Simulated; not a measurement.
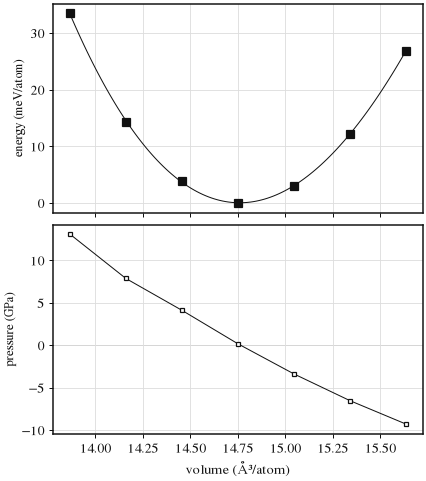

The picture above shows the energy and pressure against volume for Pd, space group Fm-3m (No. 225).

Cell as given: a = 2.753 Å, b = 2.753 Å, c = 2.753 Å, α = 60.00°, β = 60.00°, γ = 60.00°; 1 atom.

Method: plane-wave DFT, no spin polarisation; energies at scaled volumes of the given cell, shape and fractions fixed, counted from the fit's minimum, third-order Birch-Murnaghan fit. Level: r2SCANh.

| setting | value |
| --- | --- |
| k mesh | 6×6×6 |
| occupations | Fermi–Dirac |
| smearing width | 0.05 eV |
| potentials | built-in PAW |
| wave cutoff | 500 eV |
| density cutoff | 2000 eV |

What equilibrium volume and bulk modulus follow from the curve?

A third-order Birch–Murnaghan fit gives V0 = 14.76 Å³/atom, B0 = 180 GPa and B′ = 3.4.

What does the pressure do across the range?

It falls from 13.08 GPa at volume 13.865 Å³/atom to −9.31 GPa at 15.635 Å³/atom, and changes sign near 14.76 Å³/atom.

Keep in mind: coarse k mesh.

Cost: the r2SCANh equation of state behind this took 84 s of wall time on 2 threads of Arm Neoverse V1. The host was shared with other jobs. The program was a development build.
